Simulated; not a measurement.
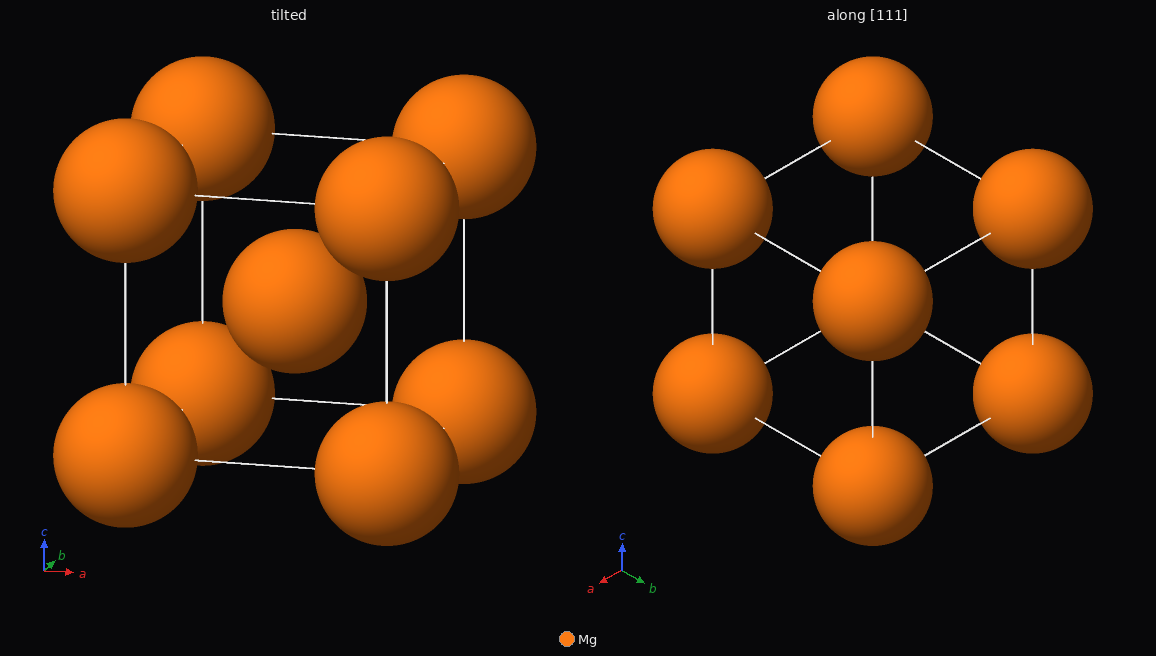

An orthographic spheres-only view of the structure, slightly off an axis and along [111]. One conventional unit cell is framed, with atoms on its boundary repeated.

Characterise what is shown.

- The element is magnesium.
- It belongs to space group Im-3m (No. 229) and has a body-centred cubic lattice.
- Prototype: body-centred cubic (W type).
- The cell holds two atoms.
- Mg bonds to eight Mg in a cubic arrangement.

It goes back to a structure as deposited in the Crystallography Open Database. The cell was then strained or its atoms displaced on purpose. A calculation with the program used it as input.

At this level of theory the cell isn't at rest (compressed, at 73 GPa), so its distances can differ from those at equilibrium, the more so the softer the solid.

Run time: the run behind this needed 1.1 s of wall time on one thread of AMD EPYC 9R45 (Zen 5). The host was shared, so the time is rough. The program was a development build.
